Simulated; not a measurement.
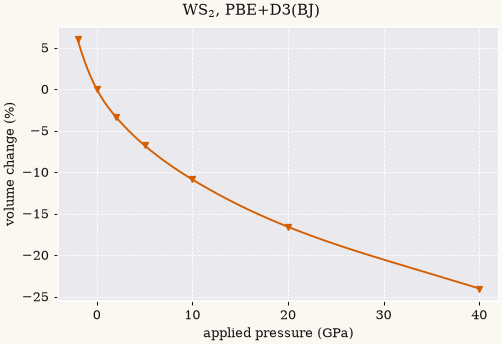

The figure shows the volume change against applied pressure for WS₂, space group P6_3/mmc (No. 194).

Starting cell:
```cif
data_structure
_symmetry_space_group_name_H-M 'P 1'
_symmetry_Int_Tables_number 1
_cell_length_a 3.1542
_cell_length_b 3.1542
_cell_length_c 12.1459
_cell_angle_alpha 90.000
_cell_angle_beta 90.000
_cell_angle_gamma 120.000
_cell_volume 104.65
loop_
_atom_site_label
_atom_site_type_symbol
_atom_site_fract_x
_atom_site_fract_y
_atom_site_fract_z
_atom_site_occupancy
W1 W 0.33333 0.66667 0.75000 1
W2 W 0.66667 0.33333 0.25000 1
S1 S 0.33333 0.66667 0.12035 1
S2 S 0.66667 0.33333 0.62036 1
S3 S 0.33333 0.66667 0.37964 1
S4 S 0.66667 0.33333 0.87965 1
```

How it was computed, with an electronic-structure code: volume, enthalpy and cell of a crystal along a series of hydrostatic pressures at zero temperature, keeping its symmetry; changes are against the given cell; the k mesh follows the cell and the gap; plane waves with PAW datasets, Γ-centred k mesh; energies extrapolated to zero smearing. Level: PBE with D3(BJ), no spin polarisation.

- wave cutoff: 420 eV
- occupations: Gaussian
- k mesh at zero pressure: 12×12×4
- smearing width at zero pressure: 0.02 eV

From this curve and the settings, what does the calculation give for the change of a, change of c and enthalpy change at the same points?

The change of a falls from 0.62 % at applied pressure −2 GPa to −6.89 % at 40 GPa. The change of c falls from 4.70 % at applied pressure −2 GPa to −12.38 % at 40 GPa. The enthalpy change rises from −0.22 eV/atom at applied pressure −2 GPa to 3.68 eV/atom at 40 GPa.

```json
{"applied pressure (GPa)": "-2", "change of a (%)": "0.62", "change of c (%)": "4.70", "enthalpy change (eV/atom)": "-0.22"}
{"applied pressure (GPa)": "0", "change of a (%)": "0.00", "change of c (%)": "0.00", "enthalpy change (eV/atom)": "0.00"}
{"applied pressure (GPa)": "2", "change of a (%)": "-0.53", "change of c (%)": "-2.30", "enthalpy change (eV/atom)": "0.21"}
{"applied pressure (GPa)": "5", "change of a (%)": "-1.24", "change of c (%)": "-4.41", "enthalpy change (eV/atom)": "0.52"}
{"applied pressure (GPa)": "10", "change of a (%)": "-2.30", "change of c (%)": "-6.65", "enthalpy change (eV/atom)": "1.02"}
{"applied pressure (GPa)": "20", "change of a (%)": "-4.09", "change of c (%)": "-9.34", "enthalpy change (eV/atom)": "1.96"}
{"applied pressure (GPa)": "40", "change of a (%)": "-6.89", "change of c (%)": "-12.38", "enthalpy change (eV/atom)": "3.68"}
```

Limits of the calculation: a crossing between the sampled k points may be missed; narrow smearing for a metal; structure snapped to symmetry.

Time and hardware: 7 timed runs behind this (inputs of 6 atoms) needed 29 to 98 s of wall time each (median 69 s), on one thread of Arm Neoverse V2 or Intel Xeon Platinum 8259CL (Skylake/Cascade Lake). Of these: PBE+D3(BJ) cell relaxation, 29 s. Launch command: `dft run input.yaml --threads 1 --pin off --max-ram 2560MiB --backend cpu --events-out ev --progress --plain --runs-dir out`. The hosts were shared, and the program was a development build.
